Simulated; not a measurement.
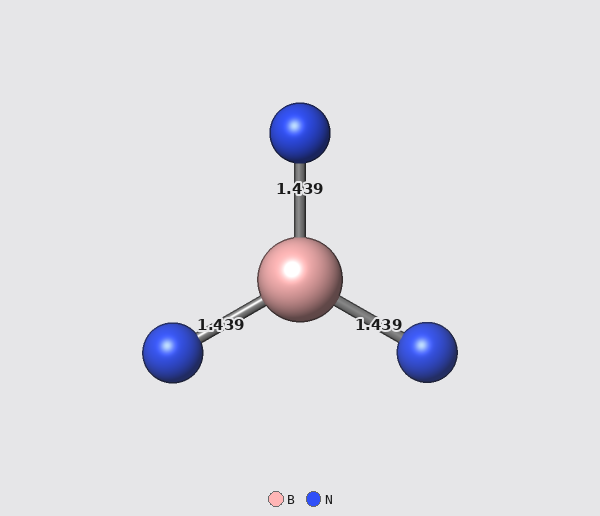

The surroundings of site B1 (at 0.667, 0.333, 0.333) in BN in space group R3m, with bond lengths in Å.

Source of the atomic positions: the geometry relaxed at fixed volume with DFT PBE+D3(BJ), scalar-relativistic, plane waves, PAW.

```yaml
crystal:
  lattice:
    - [2.49204, 0.00000, 0.00000]
    - [-1.24602, 2.15817, 0.00000]
    - [0.00000, 0.00000, 8.79141]
  atoms:
    - { symbol: B, position: [0.66667, 0.33333, 0.33341] }
    - { symbol: N, position: [0.00000, 0.00000, 0.33219] }
    - { symbol: B, position: [0.33333, 0.66667, 0.66674] }
    - { symbol: N, position: [0.66667, 0.33333, 0.66552] }
    - { symbol: B, position: [0.00000, 0.00000, 0.00008] }
    - { symbol: N, position: [0.33333, 0.66667, 0.99885] }
```

Bond valence s = exp((R0 − d)/b), R0 fitted to published crystal structures with b = 0.37 Å; R0 in Å: B3+–N 1.483.

Calculate the bond-valence sum of B1 from the bonds drawn.

Answer. 3 × 1.126 = 3.38 v.u., against a formal valence of 3: overbonded (bonds short for this ion) by 0.38.

And over the whole structure?

Answer.
| site | x, y, z | formal valence | bond-valence sum | difference |
| --- | --- | --- | --- | --- |
| B1 | 0.667, 0.333, 0.333 | +3 | 3.52 | 0.52 |
| N1 | 0.000, 0.000, 0.332 | −3 | 3.52 | 0.52 |

These sums include all anions within 5 Å. The global instability index (root mean square of the differences over all atoms) is 0.52 v.u.: above 0.2, which by the usual rule of thumb marks a strained structure, or a parameter that doesn't suit the bond. Cells relaxed with PBE tend to have slightly long bonds, which would lower such sums; a cell held at other lengths needn't follow.

The PBE+D3(BJ) fixed-volume relaxation behind this (2 atoms in its input) took 49 s of wall time on one thread of Arm Neoverse V1. Command: `dft run input.yaml --threads 1 --pin off --max-ram 2560MiB --backend cpu --events-out ev --progress --plain --runs-dir out`. The host was shared, so the time is rough. The program was a development build.
